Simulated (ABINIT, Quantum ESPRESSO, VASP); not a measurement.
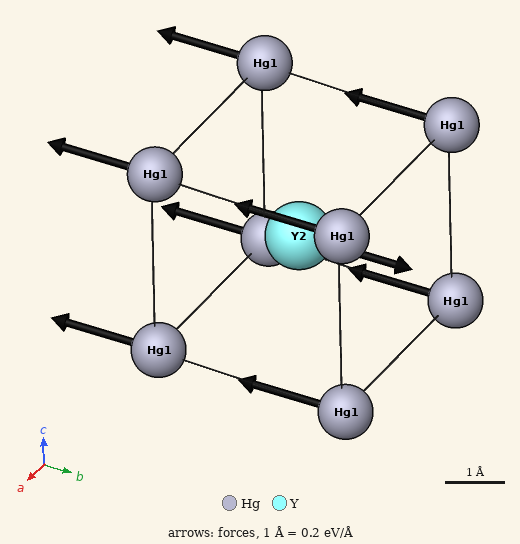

YHg (2 atoms) with its atoms moved off their places at random, by some hundredths of an ångström. The arrows are the forces from Quantum ESPRESSO (SSSP 1.3 efficiency). The parent cell is a structure as deposited in the Crystallography Open Database.

```
Hg Y
1.0
     3.68000    0.00000    0.00000
     0.00000    3.68000    0.00000
     0.00000    0.00000    3.68000
Hg Y
1 1
Direct
  0.00011 0.01811 0.01007
  0.50608 0.48903 0.51406
```

The same cell was run in three programs or potential sets. Alike in all runs: functional PBE; k mesh 7 × 7 × 7 on the run's cell of 2 atoms; occupations fermi-dirac, width 0.05 eV; no spin polarisation; no spin-orbit coupling. The table gives the Cartesian components of the force on Hg1; with the net force removed, that on Y2 is equal and opposite.

```tsv
program	Fx on Hg1 (eV/Å)	Fy on Hg1 (eV/Å)	Fz on Hg1 (eV/Å)
Quantum ESPRESSO (SSSP 1.3 efficiency)	0.062	-0.290	0.041
VASP (PBE potentials, release 64 Hg, Y_sv)	0.062	-0.292	0.042
ABINIT (JTH PAW PBE v2.0)	?	?	?
```

### Estimate the row of ABINIT (JTH PAW PBE v2.0).

(0.062, -0.293, 0.042) eV/Å on Hg1. The medians of the other rows are 0.062, -0.291, 0.042 eV/Å.

### How well do the programs agree?

The size of the force spans 0.300 to 0.303 eV/Å. Against the median force vectors, the rows deviate by 0.001 eV/Å rms as a rule and by 0.002 eV/Å at most. With one functional throughout, the spread comes from potentials, basis sets and numerical settings. Deviations count direction as well as size.

Wall times with 2 atoms in the input: PBE single point in Quantum ESPRESSO, 2.3 min on one thread of Arm Neoverse V2. The hosts were shared, so the times are rough. Quantum ESPRESSO was version 7.5.
